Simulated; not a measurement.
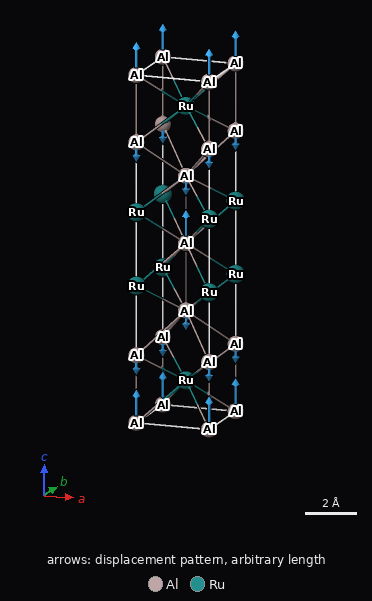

One vibrational mode of solid Al$_{3}$Ru$_{2}$ at the zone centre. The blue arrows give the relative displacements of the atoms. Style: ball-and-stick. Shown: the conventional cell (2 times the calculation's cell), slightly off an axis. Lengths and directions refer to the drawn axes.

Level of theory: DFT LDA, scalar-relativistic, plane waves, PAW. Settings: plane-wave cutoff 420 eV; k-point mesh 16 × 16 × 16; occupations fermi dirac; smearing width 0.15 eV; no spin polarisation.

The frequencies depend somewhat on the k-mesh and the smearing.

### Describe the mode and give its frequency.

This is the A₂u mode at 12.1 THz, the highest optical level, infrared-active by symmetry. The Ru atoms stay at rest; the Al (2a) sublattice moves against the Al (4e) sublattice, along c. In this calculation the crystal has no gap, so free carriers would screen its infrared response.
